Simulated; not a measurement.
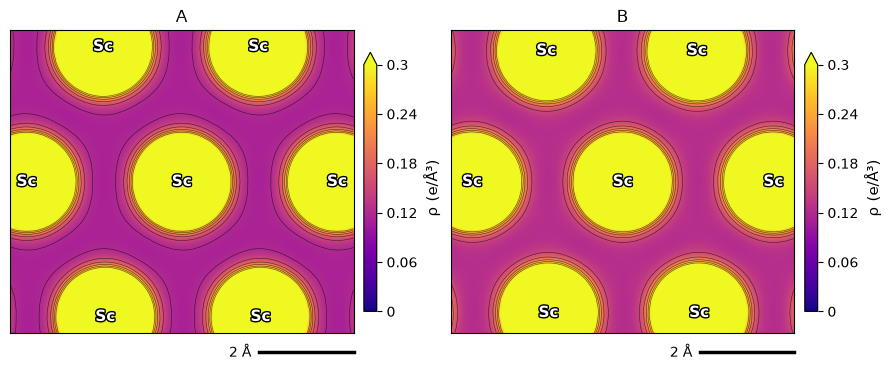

Sc. The valence pseudo-density of two cells that differ in size, on the (001) plane of each (indices in the axes of the calculation cell), at one length scale and on one colour scale; one has 23.1 and the other 25.2 Å³ an atom.

Space group I4/mmm; computed without spin polarisation.

Computed with DFT PBEsol, scalar-relativistic, plane waves, PAW.

The density is the valence pseudo-density of a PAW calculation; it isn't the true density close to the nuclei.

### Which is the denser cell? Describe the effect of the change.

Panel B is the smaller cell, by 9 % in volume. From the larger cell to the smaller, the shortest Sc–Sc contact goes from 3.28 to 3.19 Å, and the density at its midpoint from 0.11 to 0.12 e/Å³; the pressure goes from −3.2 to 1.3 GPa.

Time and hardware: of two timed runs behind this (PBEsol single point), the shorter took 5.8 s of wall time and the longer 6.6 s, on one thread of Arm Neoverse V2. The hosts were shared, and the program was a development build.
